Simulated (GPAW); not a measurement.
# CsSnI3 (Pm-3m) in GPAW: single point with TB-mBJ

Aim: the single point of CsSnI3 with TB-mBJ.

Program: GPAW 26.7.0. These are calculated values, not measurements. Logs are shortened: lines on timing, memory, paths and dates and some standing lists are left out, and cuts for length are marked. The log counts tension as positive stress, the text compression.

### Step 1. The structure

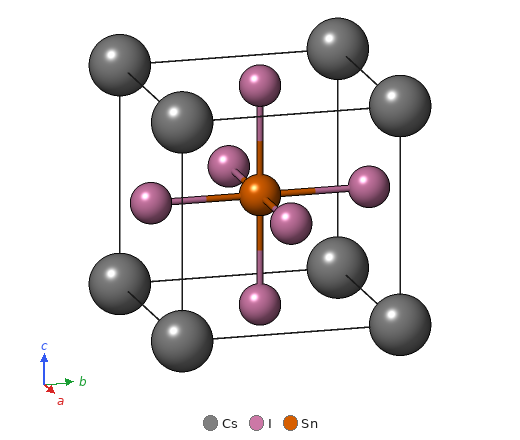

The structure, seen slightly off an axis (caesium grey, iodine pink, tin orange).

### Step 2. Single point, TB-mBJ

run.py

```python
from ase import Atoms
from ase.dft.bandgap import bandgap
from ase.io import write
from gpaw import GPAW, PW

atoms = Atoms(['Cs', 'I', 'I', 'I', 'Sn'],
              cell=[[6.2057, 0.0, 0.0],
                    [0.0, 6.2057, 0.0],
                    [0.0, 0.0, 6.2057]],
              scaled_positions=[[0.0, 0.0, 0.0],
                                [0.5, 0.5, 0.0],
                                [0.5, 0.0, 0.5],
                                [0.0, 0.5, 0.5],
                                [0.5, 0.5, 0.5]],
              pbc=True)

calc = GPAW(mode=PW(600),
            xc='TB09',
            kpts={'size': (6, 6, 6), 'gamma': True},
            occupations={'name': 'fermi-dirac', 'width': 0.05},
            nbands=37,
            convergence={'density': 1e-05, 'energy': 1e-05},
            eigensolver='cg',
            maxiter=150,
            txt='gpaw.txt')
atoms.calc = calc
energy = atoms.get_potential_energy()
calc.write('gs.gpw')
write('result.traj', atoms)
print('Fermi level:', round(calc.get_fermi_level(), 4), 'eV')
print(f'Gap: {bandgap(calc)[0]:.4f} eV, direct: {bandgap(calc, direct=True)[0]:.4f} eV')
```

Potentials or basis: GPAW PAW data sets for LDA (gpaw-data 1.2.1), pw.

Command:

```sh
OMP_NUM_THREADS=1 python run.py
```

gpaw.txt:

```text
___ ___ ___ _ _ _
 |   |   |_  | | | |
 | | | | | . | | | |
 |__ |  _|___|_____|  26.7.0
 |___|_|

Input parameters:
  convergence: {density: 1e-05,
                energy: 1e-05}
  eigensolver: cg
  kpts: {gamma: True,
         size: (6, 6, 6)}
  maxiter: 150
  mode: {ecut: 600.0,
         name: pw}
  nbands: 37
  occupations: {name: fermi-dirac,
                width: 0.05}
  xc: TB09

System changes: positions, numbers, cell, pbc, initial_charges, initial_magmoms

Initialize ...

species:
  Cs:
    name:    Caesium
    Z:       55.0
    valence: 9
    core:    46
    charge:  0.0  # [|e|]
    compensation charges:
      type: gauss
      rc: 0.33  # [Å]
      lmax: 2
    cutoffs:
      filter: 2.06  # [Å]
      core: 2.51  # [Å]
    projectors
    | kind |    occ | energy [eV] | rcut [Å] |
    |------|--------|-------------|----------|
    |   5s |  2.000 |     -26.872 |    1.164 |
    |   6s |  1.000 |      -2.224 |    1.164 |
    |   5p |  6.000 |     -13.611 |    1.058 |
    |    p |        |      13.601 |    1.058 |
    |    d |        |       0.000 |    1.058 |

    Using partial waves for Cs as LCAO basis

  I:
    name:    Iodine
    Z:       53.0
    valence: 7
    core:    46
    charge:  0.0  # [|e|]
    compensation charges:
      type: gauss
      rc: 0.37  # [Å]
      lmax: 2
    cutoffs:
      filter: 2.06  # [Å]
      core: 2.90  # [Å]
    projectors
    | kind |    occ | energy [eV] | rcut [Å] |
    |------|--------|-------------|----------|
    |   5s |  2.000 |     -17.626 |    1.164 |
    |   5p |  5.000 |      -7.241 |    1.164 |
    |    s |        |       9.585 |    1.164 |
    |    p |        |      19.970 |    1.164 |
    |    d |        |       0.000 |    1.164 |

    Using partial waves for I as LCAO basis

  Sn:
    name:    Tin
    Z:       50.0
    valence: 14
    core:    36
    charge:  0.0  # [|e|]
    compensation charges:
      type: gauss
      rc: 0.38  # [Å]
      lmax: 2
    cutoffs:
      filter: 2.23  # [Å]
      core: 2.35  # [Å]
    projectors
    | kind |    occ | energy [eV] | rcut [Å] |
    |------|--------|-------------|----------|
    |   5s |  2.000 |     -10.799 |    1.201 |
    |   5p |  2.000 |      -3.869 |    1.270 |
    |   4d | 10.000 |     -25.910 |    1.185 |
    |    s |        |      16.413 |    1.201 |
    |    p |        |      23.342 |    1.270 |
    |    d |        |       1.302 |    1.185 |

    Using partial waves for Sn as LCAO basis

Reference energy: -959650.307763  # eV

Spin-paired calculation

Convergence criteria:
 Maximum [total energy] change in last 3 cyles: 1e-05 eV / valence electron
 Maximum integral of absolute [dens]ity change: 1e-05 electrons / valence electron
 Maximum integral of absolute [eigenst]ate change: 4e-08 eV^2 / valence electron
 Maximum number of scf [iter]ations: 150
 (Square brackets indicate name in SCF output, whereas a 'c' in
 the SCF output indicates the quantity has converged.)

Symmetries present (total): 48

  ( 1  0  0)  ( 1  0  0)  ( 1  0  0)  ( 1  0  0)  ( 1  0  0)  ( 1  0  0)
  ( 0  1  0)  ( 0  1  0)  ( 0  0  1)  ( 0  0  1)  ( 0  0 -1)  ( 0  0 -1)
  ( 0  0  1)  ( 0  0 -1)  ( 0  1  0)  ( 0 -1  0)  ( 0  1  0)  ( 0 -1  0)

  ( 1  0  0)  ( 1  0  0)  ( 0  1  0)  ( 0  1  0)  ( 0  1  0)  ( 0  1  0)
  ( 0 -1  0)  ( 0 -1  0)  ( 1  0  0)  ( 1  0  0)  ( 0  0  1)  ( 0  0  1)
  ( 0  0  1)  ( 0  0 -1)  ( 0  0  1)  ( 0  0 -1)  ( 1  0  0)  (-1  0  0)

  ( 0  1  0)  ( 0  1  0)  ( 0  1  0)  ( 0  1  0)  ( 0  0  1)  ( 0  0  1)
  ( 0  0 -1)  ( 0  0 -1)  (-1  0  0)  (-1  0  0)  ( 1  0  0)  ( 1  0  0)
  ( 1  0  0)  (-1  0  0)  ( 0  0  1)  ( 0  0 -1)  ( 0  1  0)  ( 0 -1  0)

  ( 0  0  1)  ( 0  0  1)  ( 0  0  1)  ( 0  0  1)  ( 0  0  1)  ( 0  0  1)
  ( 0  1  0)  ( 0  1  0)  ( 0 -1  0)  ( 0 -1  0)  (-1  0  0)  (-1  0  0)
  ( 1  0  0)  (-1  0  0)  ( 1  0  0)  (-1  0  0)  ( 0  1  0)  ( 0 -1  0)

  ( 0  0 -1)  ( 0  0 -1)  ( 0  0 -1)  ( 0  0 -1)  ( 0  0 -1)  ( 0  0 -1)
  ( 1  0  0)  ( 1  0  0)  ( 0  1  0)  ( 0  1  0)  ( 0 -1  0)  ( 0 -1  0)
  ( 0  1  0)  ( 0 -1  0)  ( 1  0  0)  (-1  0  0)  ( 1  0  0)  (-1  0  0)

  ( 0  0 -1)  ( 0  0 -1)  ( 0 -1  0)  ( 0 -1  0)  ( 0 -1  0)  ( 0 -1  0)
  (-1  0  0)  (-1  0  0)  ( 1  0  0)  ( 1  0  0)  ( 0  0  1)  ( 0  0  1)
  ( 0  1  0)  ( 0 -1  0)  ( 0  0  1)  ( 0  0 -1)  ( 1  0  0)  (-1  0  0)

  ( 0 -1  0)  ( 0 -1  0)  ( 0 -1  0)  ( 0 -1  0)  (-1  0  0)  (-1  0  0)
  ( 0  0 -1)  ( 0  0 -1)  (-1  0  0)  (-1  0  0)  ( 0  1  0)  ( 0  1  0)
  ( 1  0  0)  (-1  0  0)  ( 0  0  1)  ( 0  0 -1)  ( 0  0  1)  ( 0  0 -1)

  (-1  0  0)  (-1  0  0)  (-1  0  0)  (-1  0  0)  (-1  0  0)  (-1  0  0)
  ( 0  0  1)  ( 0  0  1)  ( 0  0 -1)  ( 0  0 -1)  ( 0 -1  0)  ( 0 -1  0)
  ( 0  1  0)  ( 0 -1  0)  ( 0  1  0)  ( 0 -1  0)  ( 0  0  1)  ( 0  0 -1)

216 k-points: 6 x 6 x 6 Monkhorst-Pack grid + [1/12,1/12,1/12]
20 k-points in the irreducible part of the Brillouin zone
       k-points in crystal coordinates                weights
   0:     0.00000000    0.00000000    0.00000000          1/216
   1:     0.16666667    0.00000000    0.00000000          6/216
   2:     0.16666667    0.16666667    0.00000000         12/216
   3:     0.16666667    0.16666667    0.16666667          8/216
   4:     0.33333333    0.00000000    0.00000000          6/216
   5:     0.33333333    0.16666667    0.00000000         24/216
   6:     0.33333333    0.16666667    0.16666667         24/216
   7:     0.33333333    0.33333333    0.00000000         12/216
   8:     0.33333333    0.33333333    0.16666667         24/216
   9:     0.33333333    0.33333333    0.33333333          8/216
          ...
  19:     0.50000000    0.50000000    0.50000000          1/216

Wave functions: Plane wave expansion
  Cutoff energy: 600.000 eV
  Number of coefficients (min, max): 7946, 8025
  Pulay-stress correction: 0.000000 eV/Ang^3 (de/decut=0.000000)
  Using FFTW library
  ScaLapack parameters: grid=1x1, blocksize=None
  Wavefunction extrapolation:
    Improved wavefunction reuse through dual PAW basis

Occupation numbers: Fermi-Dirac:
  width: 0.0500  # eV

Eigensolver
   CG(niter=4, rtol=3.0e-01)

Densities:
  Coarse grid: 36*36*36 grid
  Fine grid: 72*72*72 grid
  Total Charge: 0.000000

Density mixing:
  Method: separate
  Backend: msr1
  Linear mixing parameter: 0.05
  old densities: 10
  Width of damping distribution: 1.1
  Damping of long wavelength oscillations: 20

Hamiltonian:
  XC and Coulomb potentials evaluated on a 72*72*72 grid
  Using the TB09 Exchange-Correlation functional
  External potential:
    NoExternalPotential

XC parameters: TB09 with 2 nearest neighbor stencil

Number of atoms: 5
Number of atomic orbitals: 26
Number of bands in calculation: 37
Number of valence electrons: 44
Bands to converge: occupied

... initialized

Initializing position-dependent things.

Density initialized from atomic densities
Creating initial wave functions:
  26 bands from LCAO basis set
  11 bands from random numbers

     .--------------.
    /|              |
   / |              |
  /  |              |
 *   |              |
 |   |              |
 | I |     Sn       |
 |   |              |
 |   .---I----------.
 |  /              /
 | /       I      /
 |/              /
 Cs-------------*

Atomic positions and initial magnetic moments

Positions:
   0 Cs     0.000000    0.000000    0.000000    ( 0.0000,  0.0000,  0.0000)
   1 I      3.102850    3.102850    0.000000    ( 0.0000,  0.0000,  0.0000)
   2 I      3.102850    0.000000    3.102850    ( 0.0000,  0.0000,  0.0000)
   3 I      0.000000    3.102850    3.102850    ( 0.0000,  0.0000,  0.0000)
   4 Sn     3.102850    3.102850    3.102850    ( 0.0000,  0.0000,  0.0000)

Unit cell:
           periodic     x           y           z      points  spacing
  1. axis:    yes    6.205700    0.000000    0.000000    36     0.1724
  2. axis:    yes    0.000000    6.205700    0.000000    36     0.1724
  3. axis:    yes    0.000000    0.000000    6.205700    36     0.1724

  Lengths:   6.205700   6.205700   6.205700
  Angles:   90.000000  90.000000  90.000000

Effective grid spacing dv^(1/3) = 0.1724

iter:   1 23681.750685
iter:   2 23682.581925   +1.49  -0.94
iter:   3 23685.835209   +0.79  -1.02
iter:   4 23685.664671   -0.12  -1.29
iter:   5 23687.904022   -0.99  -1.26
iter:   6 23690.424371   -1.39  -1.37
iter:   7 23693.402040   -1.48  -1.49
iter:   8 23692.807572   -2.06  -1.62
iter:   9 23692.702913   -2.39  -1.94
iter:  10 23691.790287   -2.51  -2.41
iter:  11 23691.837602   -2.84  -2.27
iter:  12 23691.927800   -2.99  -2.67
iter:  13 23692.081267   -3.44  -2.51
iter:  14 23692.250836   -3.50  -2.78
iter:  15 23692.343199   -3.37  -2.88
iter:  16 23692.270168   -4.20  -3.36
iter:  17 23692.415113   -4.22  -3.21
iter:  18 23692.382999   -4.73  -3.65
iter:  19 23692.399461   -5.18  -3.66
iter:  20 23692.395566   -5.28  -4.11
iter:  21 23692.394445   -5.99  -4.25
iter:  22 23692.395208   -6.83  -4.63
iter:  23 23692.397558   -7.28  -4.85
iter:  24 23692.397242   -7.84c -5.17c
iter:  25 23692.398209   -8.35c -5.13c
iter:  26 23692.398127   -8.11c -5.31c
iter:  27 23692.398779   -9.00c -5.42c
iter:  28 23692.398734   -8.71c -6.04c
iter:  29 23692.398782c  -9.21c -5.96c

Converged after 29 iterations.

Dipole moment: (-0.000000, -0.000000, -0.000000) |e|*Ang

Energy contributions relative to reference atoms: (reference = -959650.307763)

Kinetic:        -23.005909
Potential:      +28.262985
External:        +0.000000
XC:            +23689.748416
Entropy (-ST):   -0.000051
Local:           -2.606685
SIC:             +0.000000
--------------------------
Free energy:   +23692.398756
Extrapolated:  +23692.398782

Showing only first 2 kpts
 Kpt  Band  Eigenvalues  Occupancy
  0    20      1.37507    2.00000
  0    21      1.37507    2.00000
  0    22      7.27459    0.00000
  0    23      7.77215    0.00000

  1    20      1.33874    2.00000
  1    21      1.38666    2.00000
  1    22      7.52075    0.00000
  1    23      7.79160    0.00000

Fermi level: 4.16914

Gap: 0.561 eV
Transition (v -> c):
  (s=0, k=19, n=21, [0.50, 0.50, 0.50]) -> (s=0, k=19, n=22, [0.50, 0.50, 0.50])
No difference between direct/indirect transitions
Writing to gs.gpw (mode='')
```

It took 4.4 min on 1 thread of Arm Neoverse V2, shared host; peak memory 0.56 GiB.

What came out:

* Band gap on the k mesh: 0.56 eV, direct

Caveat: a model potential gives levels but no total energy; spin-orbit coupling is left out, which moves the levels of the heavy elements; the cell was measured hot, at 500 K.
